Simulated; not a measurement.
## Y$_{2}$Ti$_{2}$S$_{2}$O$_{5}$: an electron-density study

Space group I4/mmm. The cell comes from a database of computed structures, not from a measurement.

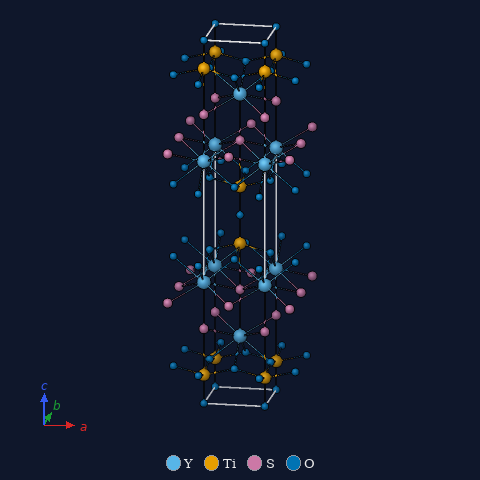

The conventional cell.

```
Y Ti S O
1.0
     3.79600    0.00000    0.00000
     0.00000    3.79600    0.00000
     0.00000    0.00000   23.09066
Y Ti S O
4 4 4 10
Direct
  0.50000 0.50000 0.16670
  0.00000 0.00000 0.66670
  0.00000 0.00000 0.33330
  0.50000 0.50000 0.83330
  0.50000 0.50000 0.42149
  0.00000 0.00000 0.92149
  0.00000 0.00000 0.07851
  0.50000 0.50000 0.57851
  0.50000 0.50000 0.29475
  0.00000 0.00000 0.79475
  0.00000 0.00000 0.20525
  0.50000 0.50000 0.70525
  0.00000 0.00000 0.00000
  0.50000 0.50000 0.50000
  0.00000 0.50000 0.40080
  0.50000 0.00000 0.90080
  0.00000 0.50000 0.09919
  0.50000 0.00000 0.59919
  0.50000 0.00000 0.40080
  0.00000 0.50000 0.90080
  0.50000 0.00000 0.09919
  0.00000 0.50000 0.59919
```

These are results of DFT PBE, scalar-relativistic, plane waves, PAW, not measurements.

Core electrons are frozen (PAW), so the maps are meaningful between the atoms, not at the nuclei.

### 1. Bonding charge

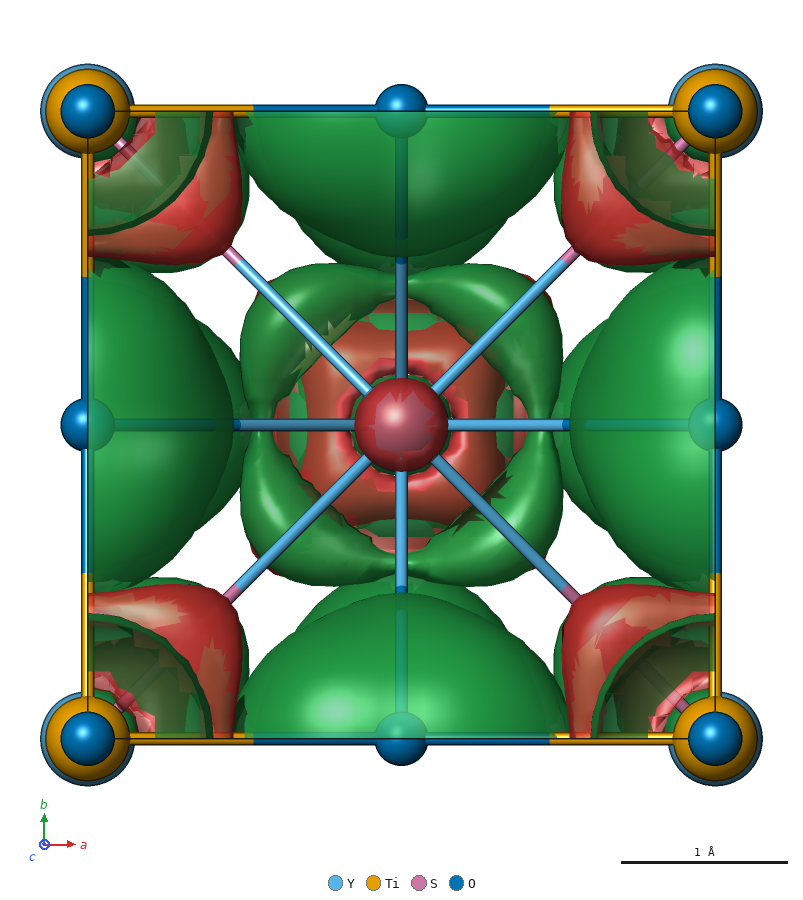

Deformation density (self-consistent density less superposed neutral spherical atoms): green surfaces at +0.06 and red ones at −0.06 e/Å³, in the conventional cell seen along the c axis (the regions close to the nuclei are left out). Cores are masked to 1.0 Å (Y), 1.0 Å (Ti), 0.7 Å (S) and 0.6 Å (O).

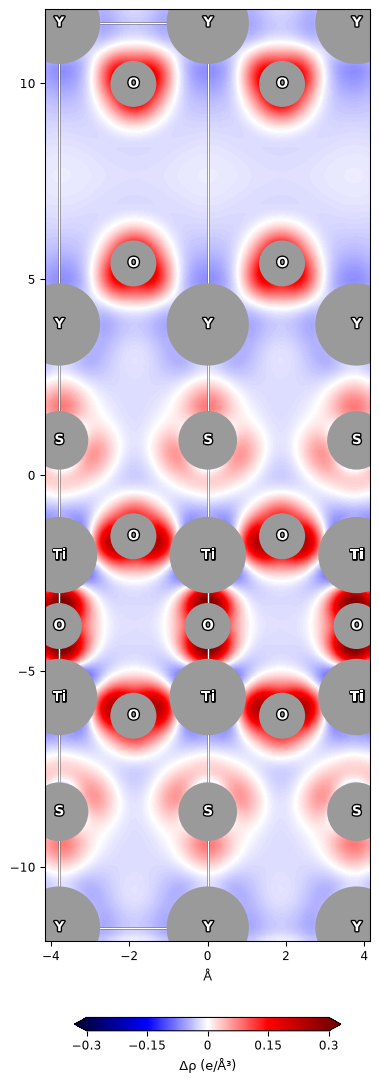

Also shown: a map on the (100) plane of the conventional cell, with grey discs over the atomic cores.

Q: Where does charge go when the atoms form this crystal?

A: O–Ti (1.81 Å): Δρ is +0.16 e/Å³ at the midpoint (inside or at the edge of a masked core, so read it with care).
- O–Y (2.46 Å): Δρ is about zero at the midpoint (close to a masked core, so read it with care).
- S–Y (2.83 Å): Δρ is +0.04 e/Å³ at the midpoint (this contact isn't in the plane drawn).
- S–Ti (2.93 Å): Δρ is −0.006 e/Å³ at the midpoint, so little or no bond charge builds up halfway.
- Over the whole cell, outside the masked cores, the largest gain, 0.33 e/Å³, lies 0.7 Å from an oxygen nucleus and 1.1 Å from a titanium one, and the largest loss lies at the edge of the masked core of Ti.
- The rearranged charge, half the integral of |Δρ|, is about 0.27 e an atom.
- Bader charges: Y +2.05, Ti +2.23, S −1.27 and O −1.24 to −1.05 e.

### 2. Moving an atom

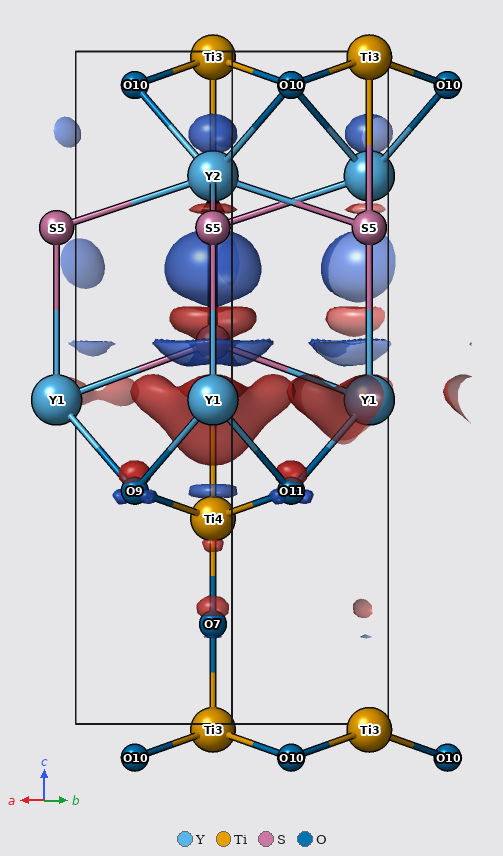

S6 was moved by 0.10 Å roughly along [0 0 1] in the axes of the cell drawn (arrow, not to scale). Change of the density less the rigid motion of the neutral atom's own density: blue surfaces at +0.004 and red ones at −0.004 e/Å³, in the cell of the calculation (origin moved) seen along [110].

Q: How do the electrons respond beyond following the atom?

A: About 0.08 e is rearranged in the cell. Outside the cores the largest gain, 0.02 e/Å³, lies 1.1 Å from a sulfur nucleus and 1.7 Å from an yttrium one, and the largest loss, 0.012 e/Å³, lies 1.4 Å from a sulfur nucleus and 1.6 Å from a titanium one.

Q: How much does the computed force on the atom change?

A: The force on it changes by 0.79 eV/Å along the move, against it: a stiffness of about 7.9 eV/Å² for this sublattice shift.

### 3. Change of volume

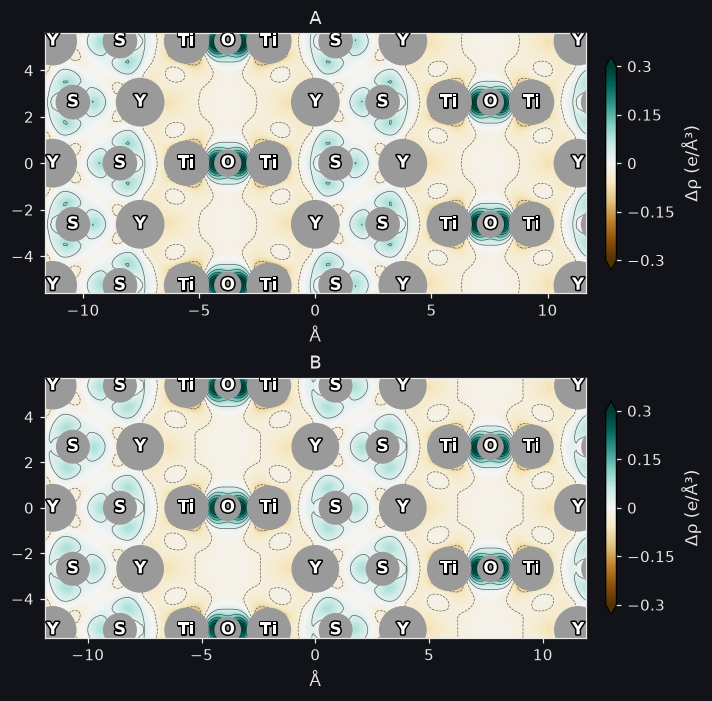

Y$_{2}$Ti$_{2}$S$_{2}$O$_{5}$: deformation density on the (11̄0) plane of the conventional cell at two volumes, with the same fractional coordinates and one colour scale. Grey discs cover the cores. Panel A has 94 % of the volume of panel B.

Q: How do bonds, bonding charge and pressure respond to this change of volume?

A: From B to A, S–Y goes from 2.83 to 2.77 Å, and Δρ at its midpoint from +0.036 to +0.039 e/Å³.
- The pressure is −0.9 GPa in B and 9.2 GPa in A.
- Bader charges in B: Y +2.05, Ti +2.23, S −1.27 and O −1.24 to −1.05 e; in A: Y +2.03, Ti +2.23, S −1.26 and O −1.24 to −1.05 e.
- The rearranged charge is 0.27 e an atom in B and 0.27 e in A.

### 4. Putting it together

The two pressures give a mean stiffness −ΔP/Δln V of about 163 GPa over this range, with the atoms held at their fractional positions.

Run times: 54 s (base cell), 56 s (moved atom) and 50 s (scaled cell), on 4 threads of Arm Neoverse N1, with other jobs on the host.
